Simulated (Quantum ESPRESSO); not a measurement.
## Ir: geometry relaxation (part 1 of 2)

Ir (2 atoms in the cell), computed with Kohn-Sham DFT of a periodic cell, PBEsol, GBRV 1.5 PBEsol, no spin polarisation (Quantum ESPRESSO 7.5).

The structure derives from a Materials Project entry.

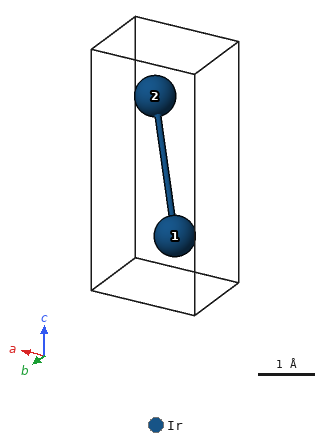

*The starting structure (ball-and-stick view of the cell of the calculation, seen at an oblique angle; atoms are numbered from 1 in the order of the input). An atom can appear more than once, as a periodic image.*

Near neighbours in the periodic cell (some may lie outside the picture): Ir has 12 Ir at 2.73 to 2.78 Å.

Results in brief:

- outcome: converged
- space group (tolerance 0.01 Å): P2₁/m (11)
- electrons treated: 30
- free energy: −4943.0588 eV
- Fermi energy: 23.814 eV
- gap on the k-point mesh: none (metallic)
- pressure: −12.24 GPa
- final volume: 29.25 Å³
- largest force (length of the vector) at the end: 0.008 eV/Å
- final cell: a = 2.752 Å, b = 2.775 Å, c = 4.462 Å, α = 90.00°, β = 90.00°, γ = 120.86°
- hardware: 2 threads of Arm Neoverse V2, 24 GiB of memory available, shared host
- wall time: 98 s (CPU time 3.3 min)
- peak memory: 0.28 GiB

Notes on the run: negative rho. Spin–orbit coupling is left out, which matters for Ir. The cell is under a tension of 12.2 GPa at this level, so it is not at its equilibrium volume.

Input:
```
&CONTROL
  calculation = 'relax'
  prefix = 'pwscf'
  outdir = './tmp'
  pseudo_dir = './pseudo'
  tprnfor = .true.
  tstress = .true.
  disk_io = 'low'
  nstep = 40
  forc_conv_thr = 0.0004
  etot_conv_thr = 1d-05
/
&SYSTEM
  ibrav = 0
  nat = 2
  ntyp = 1
  ecutwfc = 45
  ecutrho = 360
  nbnd = 22
  occupations = 'smearing'
  smearing = 'fd'
  degauss = 0.00367493
/
&ELECTRONS
  conv_thr = 4d-10
  electron_maxstep = 120
  mixing_beta = 0.5
/
&IONS
  ion_dynamics = 'bfgs'
/
ATOMIC_SPECIES
Ir   192.2170 ir_pbesol_v1.2.uspp.F.UPF
CELL_PARAMETERS bohr
   5.1993506861   -0.0519935068    0.0000000000
  -2.6447030408    4.5287665308    0.0000000000
   0.0000000000    0.0000000000    8.4325059887
ATOMIC_POSITIONS bohr
Ir    -0.0300184654    3.0018465184    2.1081264972
Ir     2.5846661108    1.4749265056    6.3243794915
K_POINTS automatic
11 11 6 0 0 0
```

Launch command:
```bash
OMP_NUM_THREADS=1 mpirun -n 2 pw.x -nk 2 -in pw.in > pw.out
```

What the program printed:
```
This program is part of the open-source Quantum ESPRESSO suite
     for quantum simulation of materials; please cite
         "P. Giannozzi et al., J. Phys.:Condens. Matter 21 395502 (2009);
         "P. Giannozzi et al., J. Phys.:Condens. Matter 29 465901 (2017);
         "P. Giannozzi et al., J. Chem. Phys. 152 154105 (2020);
          URL
     in publications or presentations arising from this work. More details at

     Message from routine setup:
     using ibrav=0 with symmetry is DISCOURAGED, use correct ibrav instead

     K-points division:     npool     =       2
     Subspace diagonalization in iterative solution of the eigenvalue problem:
     a serial algorithm will be used

     G-vector sticks info
     --------------------
     sticks:   dense  smooth     PW     G-vecs:    dense   smooth      PW
     Sum         669     335    121                22763     8043    1657

     Using Slab Decomposition

     bravais-lattice index     =            0
     lattice parameter (alat)  =       5.1996  a.u.
     unit-cell volume          =     197.3977 (a.u.)^3
     number of atoms/cell      =            2
     number of atomic types    =            1
     number of electrons       =        30.00
     number of Kohn-Sham states=           22
     kinetic-energy cutoff     =      45.0000  Ry
     charge density cutoff     =     360.0000  Ry
     scf convergence threshold =      4.0E-10
     mixing beta               =       0.5000
     number of iterations used =            8  plain     mixing
     energy convergence thresh.=      1.0E-05
     force convergence thresh. =      4.0E-04
     Exchange-correlation= SLA  PW   PSX  PSC
                           (   1   4  10   8   0   0   0)
     nstep                     =           40

     celldm(1)=   5.199611  celldm(2)=   0.000000  celldm(3)=   0.000000
     celldm(4)=   0.000000  celldm(5)=   0.000000  celldm(6)=   0.000000

     crystal axes: (cart. coord. in units of alat)
               a(1) = (   0.999950  -0.010000   0.000000 )
               a(2) = (  -0.508635   0.870982   0.000000 )
               a(3) = (   0.000000   0.000000   1.621757 )

     reciprocal axes: (cart. coord. in units 2 pi/alat)
               b(1) = (  1.005924  0.587438 -0.000000 )
               b(2) = (  0.011549  1.154874 -0.000000 )
               b(3) = ( -0.000000 -0.000000  0.616615 )

     PseudoPot. # 1 for Ir read from file:
     ir_pbesol_v1.2.uspp.F.UPF
     Pseudo is Ultrasoft + core correction, Zval = 15.0
     Generated by new atomic code, or converted to UPF format
     Using radial grid of  983 points,  7 beta functions with:
                l(1) =   0
                l(2) =   0
                l(3) =   1
                l(4) =   1
                l(5) =   1
                l(6) =   2
                l(7) =   2
     Q(r) pseudized with  8 coefficients,  rinner =    1.400   1.400   1.400
                                                       1.400   1.400

     atomic species   valence    mass     pseudopotential
     Ir               15.00   192.21700     Ir( 1.00)

      4 Sym. Ops., with inversion, found ( 2 have fractional translation)

   Cartesian axes

     site n.     atom                  positions (alat units)
         1        Ir     tau(   1) = (  -0.0057732   0.5773214   0.4054393  )
         2        Ir     tau(   2) = (   0.4970884   0.2836610   1.2163179  )

     number of k points=   244  Fermi-Dirac smearing, width (Ry)=  0.0037

     Number of k-points >= 100: set verbosity='high' to print them.

     Dense  grid:    22763 G-vectors     FFT dimensions: (  32,  32,  54)

     Smooth grid:     8043 G-vectors     FFT dimensions: (  24,  24,  40)

     Initial potential from superposition of free atoms

     starting charge      28.9999, renormalised to      30.0000

     negative rho (up, down):  7.467E-01 0.000E+00
     Starting wfcs are   24 randomized atomic wfcs

     Self-consistent Calculation

     iteration #  1     ecut=    45.00 Ry     beta= 0.50
     Davidson diagonalization with overlap
     ethr =  1.00E-02,  avg # of iterations =  4.3

     negative rho (up, down):  6.495E-01 0.000E+00

     total energy              =    -363.05815495 Ry
     estimated scf accuracy    <       1.41286342 Ry

     iteration #  2     ecut=    45.00 Ry     beta= 0.50
     Davidson diagonalization with overlap
     ethr =  4.71E-03,  avg # of iterations =  2.0

     negative rho (up, down):  6.347E-01 0.000E+00

     total energy              =    -363.30633482 Ry
     estimated scf accuracy    <       0.00984198 Ry

     iteration #  3     ecut=    45.00 Ry     beta= 0.50
     Davidson diagonalization with overlap
     ethr =  3.28E-05,  avg # of iterations =  7.8

     negative rho (up, down):  6.291E-01 0.000E+00

     total energy              =    -363.30793042 Ry
     estimated scf accuracy    <       0.00138268 Ry

     iteration #  4     ecut=    45.00 Ry     beta= 0.50
     Davidson diagonalization with overlap
     ethr =  4.61E-06,  avg # of iterations =  3.9

     negative rho (up, down):  6.282E-01 0.000E+00

     total energy              =    -363.30807836 Ry
     estimated scf accuracy    <       0.00010856 Ry

     iteration #  5     ecut=    45.00 Ry     beta= 0.50
     Davidson diagonalization with overlap
     ethr =  3.62E-07,  avg # of iterations =  4.0

     negative rho (up, down):  6.288E-01 0.000E+00

     total energy              =    -363.30811126 Ry
     estimated scf accuracy    <       0.00001478 Ry

     iteration #  6     ecut=    45.00 Ry     beta= 0.50
     Davidson diagonalization with overlap
     ethr =  4.93E-08,  avg # of iterations =  3.1

     negative rho (up, down):  6.289E-01 0.000E+00

     total energy              =    -363.30811340 Ry
     estimated scf accuracy    <       0.00000039 Ry

     iteration #  7     ecut=    45.00 Ry     beta= 0.50
     Davidson diagonalization with overlap
     ethr =  1.29E-09,  avg # of iterations =  2.5

     negative rho (up, down):  6.289E-01 0.000E+00

     total energy              =    -363.30811350 Ry
     estimated scf accuracy    <          7.4E-09 Ry

     iteration #  8     ecut=    45.00 Ry     beta= 0.50
     Davidson diagonalization with overlap
     ethr =  2.47E-11,  avg # of iterations =  2.0

     negative rho (up, down):  6.289E-01 0.000E+00

     End of self-consistent calculation

     Number of k-points >= 100: set verbosity='high' to print the bands.

     the Fermi energy is    23.8142 ev

!    total energy              =    -363.30811351 Ry
     estimated scf accuracy    <          1.0E-10 Ry
     smearing contrib. (-TS)   =      -0.00189164 Ry
     internal energy E=F+TS    =    -363.30622187 Ry

     The total energy is F=E-TS. E is the sum of the following terms:
     one-electron contribution =     -18.07015888 Ry
     hartree contribution      =      36.28319503 Ry
     xc contribution           =    -100.29845873 Ry
     ewald contribution        =    -281.22079929 Ry

     convergence has been achieved in   8 iterations

     negative rho (up, down):  6.289E-01 0.000E+00

     Forces acting on atoms (cartesian axes, Ry/au):

     atom    1 type  1   force =     0.00092390    0.00004388    0.00000000
     atom    2 type  1   force =    -0.00092390   -0.00004388    0.00000000

     Total force =     0.001308     Total SCF correction =     0.000010

     Computing stress (Cartesian axis) and pressure

     negative rho (up, down):  6.289E-01 0.000E+00
          total   stress  (Ry/bohr**3)                   (kbar)     P=     -122.28
  -0.00082050   0.00025582   0.00000000         -120.70       37.63        0.00
   0.00025582  -0.00080708   0.00000000           37.63     -118.73        0.00
   0.00000000   0.00000000  -0.00086612            0.00        0.00     -127.41

     BFGS Geometry Optimization
     Energy error            =      1.7E-06 Ry
     Gradient error          =      9.2E-04 Ry/Bohr

     number of scf cycles    =   1
     number of bfgs steps    =   0

     energy             new  =    -363.3081135057 Ry

     new trust radius        =       0.0009249445 bohr
     new conv_thr            =       0.0000000004 Ry

ATOMIC_POSITIONS (bohr)
Ir              -0.0290945623        3.0018903978        2.1081264972
Ir               2.5837422077        1.4748826262        6.3243794915

     NEW-OLD atomic charge density approx. for the potential

     negative rho (up, down):  6.289E-01 0.000E+00

     Self-consistent Calculation

     iteration #  1     ecut=    45.00 Ry     beta= 0.50
     Davidson diagonalization with overlap
     ethr =  1.00E-06,  avg # of iterations =  2.0

     Threshold (ethr) on eigenvalues was too large:
     Diagonalizing with lowered threshold

     Davidson diagonalization with overlap
     ethr =  1.58E-09,  avg # of iterations =  3.2

     negative rho (up, down):  6.289E-01 0.000E+00

     total energy              =    -363.30811506 Ry
     estimated scf accuracy    <       0.00000033 Ry

     iteration #  2     ecut=    45.00 Ry     beta= 0.50
     Davidson diagonalization with overlap
     ethr =  1.11E-09,  avg # of iterations =  1.7

     negative rho (up, down):  6.289E-01 0.000E+00

     total energy              =    -363.30811506 Ry
     estimated scf accuracy    <       0.00000004 Ry

     iteration #  3     ecut=    45.00 Ry     beta= 0.50
     Davidson diagonalization with overlap
     ethr =  1.35E-10,  avg # of iterations =  1.8

     negative rho (up, down):  6.289E-01 0.000E+00

     total energy              =    -363.30811507 Ry
     estimated scf accuracy    <          1.9E-09 Ry

     iteration #  4     ecut=    45.00 Ry     beta= 0.50
     Davidson diagonalization with overlap
     ethr =  6.38E-12,  avg # of iterations =  2.0

     negative rho (up, down):  6.289E-01 0.000E+00

     End of self-consistent calculation

     Number of k-points >= 100: set verbosity='high' to print the bands.

     the Fermi energy is    23.8143 ev

!    total energy              =    -363.30811507 Ry
     estimated scf accuracy    <          1.9E-11 Ry
     smearing contrib. (-TS)   =      -0.00189133 Ry
     internal energy E=F+TS    =    -363.30622374 Ry

     The total energy is F=E-TS. E is the sum of the following terms:
     one-electron contribution =     -18.06976242 Ry
     hartree contribution      =      36.28300346 Ry
     xc contribution           =    -100.29844670 Ry
     ewald contribution        =    -281.22101808 Ry

     convergence has been achieved in   4 iterations

     negative rho (up, down):  6.289E-01 0.000E+00

     Forces acting on atoms (cartesian axes, Ry/au):

     atom    1 type  1   force =     0.00075946    0.00002777    0.00000000
     atom    2 type  1   force =    -0.00075946   -0.00002777    0.00000000

     Total force =     0.001075     Total SCF correction =     0.000006

     Computing stress (Cartesian axis) and pressure

     negative rho (up, down):  6.289E-01 0.000E+00
          total   stress  (Ry/bohr**3)                   (kbar)     P=     -122.35
  -0.00082103   0.00025531   0.00000000         -120.78       37.56        0.00
   0.00025531  -0.00080747   0.00000000           37.56     -118.78        0.00
   0.00000000   0.00000000  -0.00086656            0.00        0.00     -127.48

     Energy error            =      1.6E-06 Ry
     Gradient error          =      7.6E-04 Ry/Bohr

     number of scf cycles    =   2
     number of bfgs steps    =   1

     energy             old  =    -363.3081135057 Ry
     energy             new  =    -363.3081150657 Ry
```
